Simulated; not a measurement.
Here is a crystal structure:

```xyz
24
Lattice="5.1309 0.0000 0.0000 -2.5655 4.4435 0.0000 0.0000 0.0000 14.2216" Properties=species:S:1:pos:R:3 pbc="T T T"
Ti    1.6969    2.9346   10.7421
Ti    1.6971    2.9389    5.9915
Ti    0.8735    4.4167   12.9656
Ti    1.6962    2.9917    1.2560
Ti    0.8688    1.5043    8.2301
Ti    3.3937    0.0003    8.2301
Ti    1.7372    0.0003    5.9915
Ti    3.4341    2.9346    3.4795
Ti   -1.6962    2.9917   12.9656
Ti    4.2584    1.5067   10.7421
Ti    1.7411    0.0023   10.7421
Ti   -0.8227    1.4787    1.2560
Ti    3.3899    0.0023    3.4795
Ti    4.2621    1.5043    5.9915
Ti    3.4338    2.9389    8.2301
Ti    0.8725    1.5067    3.4795
Ti   -0.8735    4.4167    1.2560
Ti    0.8227    1.4787   12.9656
O     0.0000    2.9623    9.4828
O     2.5655    1.4812    4.7369
O     2.5655    1.4812    9.4847
O     0.0000    2.9623    4.7387
O     0.0000    0.0000    0.0000
O     0.0000    2.9623    0.0000
```

Describe what this structure looks like.

Its composition is Ti$_{3}$O. Its lattice is primitive hexagonal, its space group P312 (No. 149). Cell content: 18 Ti, 6 O, that is 6 formula units. The coordination, counted out to bonding distance, is Ti 14 and O 6.

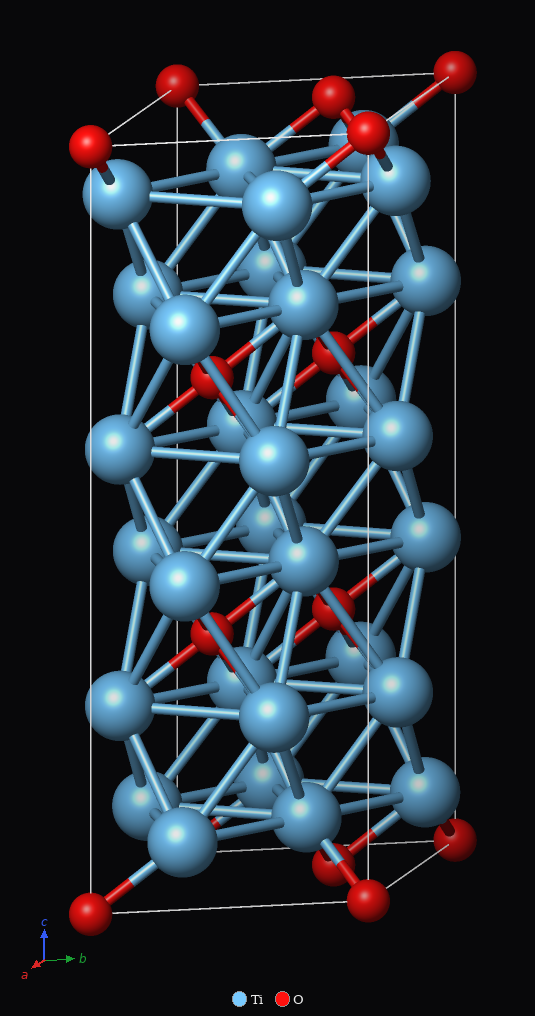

The figure gives a ball-and-stick picture of the atoms, viewed slightly off an axis. Lines trace the edges of the conventional unit cell.

Its origin is a structure listed in the Materials Project. The geometry was optimised with DFT r2SCAN, scalar-relativistic, plane waves, PAW.

A run of the r2SCAN cell relaxation behind this (24 atoms in its input) took 15 min on 4 threads of Intel Xeon Platinum 8488C (Sapphire Rapids), with a peak memory of 4.3 GiB. The command was `dft run input.yaml --threads 4 --pin off --max-ram 10240MiB --backend cpu --events-out ev --progress --plain --runs-dir out`. The host was shared, so the time is rough. The program was a development build.
